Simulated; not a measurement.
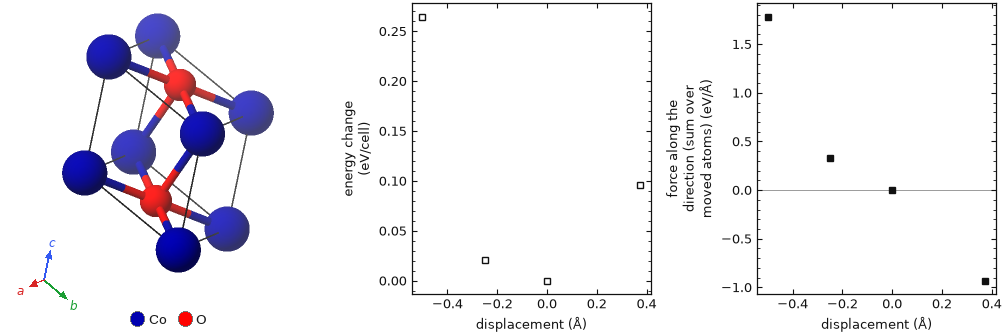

Method: all atoms of one element of a crystal moved along a line, all else fixed, by plane-wave density functional theory with PAW datasets, free energies less that of the undisturbed cell; scalar-relativistic. Level: PBEsol, collinear spin.

- wave cutoff: 420 eV
- k mesh: 22×22×22
- occupations: Gaussian
- smearing width: 0.15 eV
- k shift: (0, 0, 0) (mesh steps)
- start: as given
- moved element: O
- direction: (0, 1, 0) (Cartesian unit vector)

Structure:
```xyz
2
Lattice="-1.5080 1.5080 2.1072 1.5080 -1.5080 2.1072 1.5080 1.5080 -2.1072" Properties=species:S:1:pos:R:3 pbc="T T T"
Co    0.0000    0.0000    0.0000
O     0.0000    0.0000    2.1072
```

Energy change and force along the direction (sum over moved atoms) against displacement for CoO, space group I4/mmm (No. 139). The cell is drawn beside the plot.

The energy rises on both sides of the starting structure, which is therefore the lowest of these points. The energy change is 0.2646 eV/cell at displacement −0.500 Å and 0.0962 eV/cell at 0.375 Å; the lowest computed point is at displacement 0.000 Å (0.0000 eV/cell). The force along the direction (sum over moved atoms) falls from 1.78 eV/Å at displacement −0.500 Å to −0.93 eV/Å at 0.375 Å, and changes sign near 0.00 Å.

Note: reference crystal is not relaxed; state may not be the lowest.

Time and hardware: 4 of the runs behind this (PBEsol single point; inputs of 2 atoms) took 62 s to 3.6 min of wall time each, on one thread of Arm Neoverse V1. Launch command: `dft run input.yaml --threads 1 --pin off --max-ram 2560MiB --backend cpu --events-out ev --progress --plain --runs-dir out`. The hosts were shared with other jobs. The program was a development build.
